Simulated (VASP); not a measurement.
## Optical-spectrum calculation, with input and output: GaS (part 4 of 4)

The same run, continued: GaS (P6₃/mmc, 8 atoms in the cell); Kohn-Sham DFT of a periodic cell, PBEsol with rVV10, VASP PAW PBE potentials, gw, light, no spin polarisation (VASP 6.6.1); cutoff 550 eV, 9×9×2 k-mesh, Gaussian smearing of 0.01 eV. The structure derives from an entry of the Crystallography Open Database.

Geometry of the input (Å; fractional positions):
```
3.5850  0.0000  0.0000
-1.7925  3.1047  0.0000
0.0000  0.0000  15.5000
Ga 0.6667  0.3333  0.8300
Ga 0.3333  0.6667  0.3300
Ga 0.6667  0.3333  0.6700
Ga 0.3333  0.6667  0.1700
S  0.6667  0.3333  0.4000
S  0.3333  0.6667  0.9000
S  0.6667  0.3333  0.1000
S  0.3333  0.6667  0.6000
```

### Parts of OUTCAR, continued
```
    26.80085     0.07798     0.07798     0.06995     0.00000     0.00000    -0.00000
    27.22626     0.07367     0.07367     0.07379     0.00000    -0.00000    -0.00000
    27.65167     0.06841     0.06841     0.07807     0.00000     0.00000    -0.00000
    28.07708     0.06797     0.06797     0.07532    -0.00000     0.00000    -0.00000
    28.50250     0.07033     0.07033     0.07512     0.00000     0.00000    -0.00000
    28.92791     0.06918     0.06918     0.07345     0.00000     0.00000    -0.00000
    29.35332     0.06937     0.06937     0.08556     0.00000     0.00000    -0.00000
    29.77873     0.07803     0.07803     0.08831     0.00000     0.00000    -0.00000
    30.20414     0.06319     0.06319     0.07012     0.00000     0.00000    -0.00000
    30.62955     0.06876     0.06876     0.07415     0.00000     0.00000    -0.00000
    31.05496     0.07100     0.07100     0.05853    -0.00000     0.00000    -0.00000
    31.48037     0.07730     0.07730     0.08244    -0.00000     0.00000    -0.00000
    31.90578     0.07648     0.07648     0.06307     0.00000    -0.00000    -0.00000
    32.33119     0.06317     0.06317     0.05480     0.00000     0.00000    -0.00000
    32.75660     0.05017     0.05017     0.05346     0.00000     0.00000    -0.00000
    33.18201     0.04467     0.04467     0.05121     0.00000     0.00000     0.00000
    33.60742     0.03868     0.03868     0.03557     0.00000     0.00000    -0.00000
    34.03283     0.03369     0.03369     0.03766     0.00000     0.00000     0.00000
    34.45824     0.02449     0.02449     0.02704     0.00000    -0.00000    -0.00000
    34.88365     0.01163     0.01163     0.01188    -0.00000     0.00000     0.00000
    35.30906     0.00321     0.00321     0.00306     0.00000    -0.00000     0.00000
    35.73447     0.00132     0.00132     0.00137     0.00000    -0.00000     0.00000
    36.15988     0.00089     0.00089     0.00093     0.00000    -0.00000     0.00000
    36.58529     0.00068     0.00068     0.00071     0.00000    -0.00000     0.00000
    37.01070     0.00054     0.00054     0.00057     0.00000    -0.00000     0.00000
    37.43611     0.00045     0.00045     0.00047     0.00000    -0.00000     0.00000
    37.86152     0.00038     0.00038     0.00040     0.00000    -0.00000     0.00000
    38.28693     0.00033     0.00033     0.00034     0.00000    -0.00000     0.00000
    38.71234     0.00029     0.00029     0.00030     0.00000    -0.00000     0.00000
    39.13775     0.00025     0.00025     0.00027     0.00000    -0.00000     0.00000
    39.56316     0.00022     0.00022     0.00024     0.00000    -0.00000     0.00000
    39.98858     0.00020     0.00020     0.00021     0.00000    -0.00000     0.00000
    40.41399     0.00018     0.00018     0.00019     0.00000    -0.00000     0.00000
    40.83940     0.00016     0.00016     0.00017     0.00000    -0.00000     0.00000
    41.26481     0.00015     0.00015     0.00016     0.00000    -0.00000     0.00000
    41.69022     0.00014     0.00014     0.00014     0.00000    -0.00000     0.00000
    42.11563     0.00012     0.00012     0.00013     0.00000    -0.00000     0.00000

  frequency dependent      REAL DIELECTRIC FUNCTION (independent particle, no local field effects) current-current
     E(ev)        X           Y           Z          XY          YZ          ZX
  --------------------------------------------------------------------------------------------------------------
     0.00000     7.77144     7.77144     7.90229     0.00000     0.00000    -0.00000
     0.42541     7.81975     7.81975     7.98161     0.00000     0.00000    -0.00000
     0.85082     7.97193     7.97193     8.25460     0.00000     0.00000    -0.00000
     1.27623     8.24725     8.24725     8.92730     0.00000     0.00000    -0.00000
     1.70164     8.68895     8.68895     8.34351     0.00000     0.00000    -0.00000
     2.12705     9.39443     9.39443    10.49530     0.00000     0.00000    -0.00000
     2.55246    10.65848    10.65848     9.14319     0.00000     0.00000    -0.00000
     2.97787    12.03603    12.03603    13.77372     0.00000     0.00000    -0.00000
     3.40328    13.60342    13.60342    12.27864     0.00000     0.00000    -0.00000
     3.82869    13.08842    13.08842     9.50729     0.00000     0.00000    -0.00000
     4.25410    13.35133    13.35133     3.28384     0.00000     0.00000    -0.00000
     4.67951    10.20103    10.20103     2.26760     0.00000     0.00000    -0.00000
     5.10492     1.59514     1.59514     3.29083    -0.00000     0.00000    -0.00000
     5.53033     1.30672     1.30672     2.42054    -0.00000     0.00000    -0.00000
     5.95575    -3.71300    -3.71300     2.07513    -0.00000     0.00000    -0.00000
     6.38116    -0.39016    -0.39016     1.75917    -0.00000     0.00000    -0.00000
     6.80657    -1.39483    -1.39483    -2.05675    -0.00000     0.00000    -0.00000
     7.23198    -4.14898    -4.14898    -1.44501     0.00000     0.00000    -0.00000
     7.65739    -3.35686    -3.35686    -2.54289     0.00000     0.00000    -0.00000
     8.08280    -4.95396    -4.95396    -3.51640    -0.00000     0.00000    -0.00000
     8.50821    -3.37642    -3.37642    -1.88091     0.00000     0.00000    -0.00000
     8.93362    -2.56300    -2.56300    -1.21360     0.00000     0.00000    -0.00000
     9.35903    -2.22594    -2.22594    -0.49250    -0.00000     0.00000    -0.00000
     9.78444    -1.97554    -1.97554    -0.59892    -0.00000     0.00000    -0.00000
    10.20985    -2.12167    -2.12167    -0.86698    -0.00000     0.00000    -0.00000
    10.63526    -1.84930    -1.84930    -1.60711    -0.00000     0.00000    -0.00000
    11.06067    -1.79866    -1.79866    -1.19531    -0.00000     0.00000    -0.00000
    11.48608    -1.34631    -1.34631    -1.17140    -0.00000     0.00000    -0.00000
    11.91149    -1.36881    -1.36881    -1.38870    -0.00000     0.00000    -0.00000
    12.33690    -1.18684    -1.18684    -1.06091    -0.00000     0.00000    -0.00000
    12.76231    -0.89461    -0.89461    -0.90072     0.00000     0.00000    -0.00000
    13.18772    -0.80924    -0.80924    -1.01063    -0.00000     0.00000    -0.00000
    13.61313    -0.67809    -0.67809    -0.82710    -0.00000     0.00000    -0.00000
    14.03854    -0.59146    -0.59146    -0.65693    -0.00000     0.00000    -0.00000
    14.46395    -0.44376    -0.44376    -0.57974    -0.00000     0.00000    -0.00000
    14.88936    -0.26639    -0.26639    -0.51479    -0.00000     0.00000    -0.00000
    15.31477    -0.28543    -0.28543    -0.39760    -0.00000     0.00000    -0.00000
    15.74018    -0.20915    -0.20915    -0.28884    -0.00000     0.00000     0.00000
    16.16559    -0.17889    -0.17889    -0.15179     0.00000     0.00000     0.00000
    16.59100    -0.04528    -0.04528    -0.14213    -0.00000     0.00000     0.00000
    17.01642     0.02666     0.02666     0.00579    -0.00000     0.00000     0.00000
    17.44183     0.06055     0.06055     0.00995    -0.00000     0.00000     0.00000
    17.86724     0.03701     0.03701     0.00569     0.00000     0.00000     0.00000
    18.29265     0.12350     0.12350     0.14066    -0.00000     0.00000     0.00000
    18.71806     0.24163     0.24163     0.18363    -0.00000     0.00000    -0.00000
    19.14347     0.26101     0.26101     0.14417    -0.00000     0.00000    -0.00000
    19.56888     0.23090     0.23090     0.11730    -0.00000     0.00000    -0.00000
    19.99429     0.15948     0.15948     0.07400    -0.00000     0.00000     0.00000
    20.41970     0.18805     0.18805     0.13474    -0.00000    -0.00000    -0.00000
    20.84511     0.26530     0.26530     0.21643    -0.00000    -0.00000    -0.00000
    21.27052     0.30494     0.30494     0.28422    -0.00000     0.00000     0.00000
    21.69593     0.32454     0.32454     0.31612    -0.00000     0.00000    -0.00000
    22.12134     0.35531     0.35531     0.32227    -0.00000     0.00000    -0.00000
    22.54675     0.33497     0.33497     0.36658    -0.00000    -0.00000     0.00000
    22.97216     0.39712     0.39712     0.40674    -0.00000    -0.00000     0.00000
    23.39757     0.42078     0.42078     0.41008    -0.00000    -0.00000     0.00000
    23.82298     0.43692     0.43692     0.43773    -0.00000    -0.00000     0.00000
    24.24839     0.46748     0.46748     0.46198    -0.00000    -0.00000     0.00000
    24.67380     0.49014     0.49014     0.46825    -0.00000     0.00000    -0.00000
    25.09921     0.50162     0.50162     0.49931    -0.00000     0.00000    -0.00000
    25.52462     0.53333     0.53333     0.51684    -0.00000     0.00000    -0.00000
    25.95003     0.56200     0.56200     0.54853    -0.00000     0.00000     0.00000
    26.37544     0.55245     0.55245     0.54230    -0.00000    -0.00000    -0.00000
    26.80085     0.57102     0.57102     0.57764    -0.00000    -0.00000    -0.00000
    27.22626     0.58987     0.58987     0.59646    -0.00000    -0.00000     0.00000
    27.65167     0.59863     0.59863     0.60367    -0.00000    -0.00000     0.00000
    28.07708     0.61704     0.61704     0.60547    -0.00000    -0.00000     0.00000
    28.50250     0.63320     0.63320     0.62144    -0.00000    -0.00000     0.00000
    28.92791     0.63282     0.63282     0.63946    -0.00000    -0.00000     0.00000
    29.35332     0.64719     0.64719     0.64712    -0.00000    -0.00000     0.00000
    29.77873     0.65688     0.65688     0.64111    -0.00000    -0.00000     0.00000
    30.20414     0.65218     0.65218     0.64728    -0.00000     0.00000     0.00000
    30.62955     0.66314     0.66314     0.65429    -0.00000    -0.00000     0.00000
    31.05496     0.66962     0.66962     0.67105    -0.00000    -0.00000     0.00000
    31.48037     0.68039     0.68039     0.67017    -0.00000    -0.00000     0.00000
    31.90578     0.67518     0.67518     0.65512    -0.00000     0.00000     0.00000
    32.33119     0.67010     0.67010     0.66926    -0.00000     0.00000     0.00000
    32.75660     0.67832     0.67832     0.68531    -0.00000     0.00000     0.00000
    33.18201     0.68226     0.68226     0.68179    -0.00000     0.00000     0.00000
    33.60742     0.69053     0.69053     0.68936    -0.00000    -0.00000     0.00000
    34.03283     0.69290     0.69290     0.69351    -0.00000     0.00000    -0.00000
    34.45824     0.69289     0.69289     0.69212    -0.00000    -0.00000    -0.00000
    34.88365     0.70478     0.70478     0.70111    -0.00000    -0.00000     0.00000
    35.30906     0.72024     0.72024     0.71913    -0.00000    -0.00000     0.00000
    35.73447     0.73419     0.73419     0.73292    -0.00000    -0.00000     0.00000
    36.15988     0.74490     0.74490     0.74386    -0.00000    -0.00000     0.00000
    36.58529     0.75405     0.75405     0.75318    -0.00000    -0.00000     0.00000
    37.01070     0.76220     0.76220     0.76148    -0.00000    -0.00000     0.00000
    37.43611     0.76964     0.76964     0.76904    -0.00000    -0.00000     0.00000
    37.86152     0.77652     0.77652     0.77602    -0.00000    -0.00000     0.00000
    38.28693     0.78294     0.78294     0.78253    -0.00000    -0.00000     0.00000
    38.71234     0.78897     0.78897     0.78864    -0.00000    -0.00000     0.00000
    39.13775     0.79466     0.79466     0.79440    -0.00000    -0.00000     0.00000
    39.56316     0.80005     0.80005     0.79985    -0.00000    -0.00000     0.00000
    39.98858     0.80518     0.80518     0.80503    -0.00000    -0.00000     0.00000
    40.41399     0.81006     0.81006     0.80996    -0.00000    -0.00000     0.00000
    40.83940     0.81472     0.81472     0.81467    -0.00000    -0.00000     0.00000
    41.26481     0.81918     0.81918     0.81917    -0.00000    -0.00000     0.00000
    41.69022     0.82345     0.82345     0.82348    -0.00000    -0.00000     0.00000
    42.11563     0.82754     0.82754     0.82761    -0.00000    -0.00000     0.00000
```

### CONTCAR
```
GaS
   1.00000000000000
     3.5850000000000000    0.0000000000000000    0.0000000000000000
    -1.7925000000000000    3.1047010726000002    0.0000000000000000
     0.0000000000000000    0.0000000000000000   15.5000000000000000
  Ga              S
     4     4
Direct
     0.6666666667009835    0.3333333332903905    0.8299999999999983
     0.3333333332990165    0.6666666667096095    0.3299999999999983
     0.6666666667009835    0.3333333332903905    0.6700000000000017
     0.3333333332990165    0.6666666667096095    0.1700000000000017
     0.6666666667009835    0.3333333332903905    0.3999999999999986
     0.3333333332990165    0.6666666667096095    0.8999999999999986
     0.6666666667009835    0.3333333332903905    0.1000000000000014
     0.3333333332990165    0.6666666667096095    0.6000000000000014

  0.00000000E+00  0.00000000E+00  0.00000000E+00
  0.00000000E+00  0.00000000E+00  0.00000000E+00
  0.00000000E+00  0.00000000E+00  0.00000000E+00
  0.00000000E+00  0.00000000E+00  0.00000000E+00
  0.00000000E+00  0.00000000E+00  0.00000000E+00
  0.00000000E+00  0.00000000E+00  0.00000000E+00
  0.00000000E+00  0.00000000E+00  0.00000000E+00
  0.00000000E+00  0.00000000E+00  0.00000000E+00
```

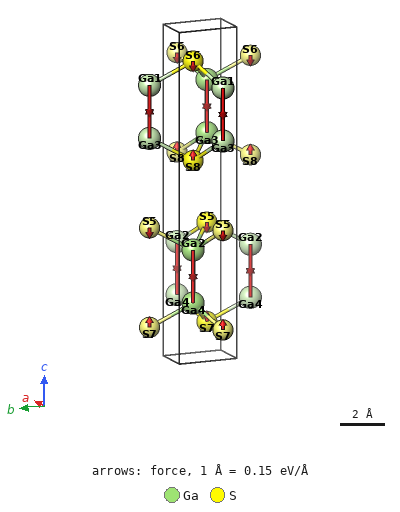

Figure 1. Forces on the atoms as red arrows (ball-and-stick view of the cell of the calculation, seen at an oblique angle; neighbours outside the cell are drawn fainter; atoms are numbered from 1 in the order of the input). The largest act on all 4 Ga atoms (0.23 eV/Å); all 4 S atoms (0.08 eV/Å). The geometry is not a stationary point of this energy.

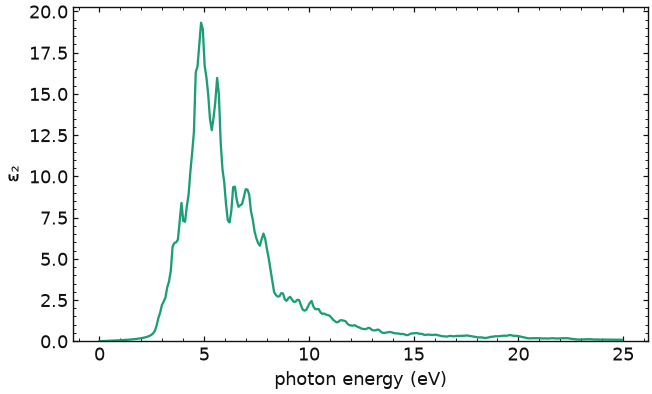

Figure 2. Imaginary part of the dielectric function (first component that the program prints). The highest peak, 19.3, lies at 4.85 eV.

### Results in brief

```json
{"quantity": "outcome", "value": "converged"}
{"quantity": "space group (tolerance 0.01 Å)", "value": "P6₃/mmc (194)"}
{"quantity": "electrons treated", "value": "76"}
{"quantity": "free energy", "value": "−34.6946 eV"}
{"quantity": "Fermi energy of the self-consistent step", "value": "3.839 eV"}
{"quantity": "gap on the k-point mesh", "value": "1.45 eV"}
{"quantity": "pressure", "value": "−1.80 GPa"}
{"quantity": "largest force (length of the vector)", "value": "0.227 eV/Å"}
{"quantity": "wall time", "value": "6.3 min"}
{"quantity": "peak memory", "value": "0.85 GiB"}
```

Hardware: one MPI rank of Intel Xeon Platinum 8559C (Emerald Rapids). The host was shared with other jobs.
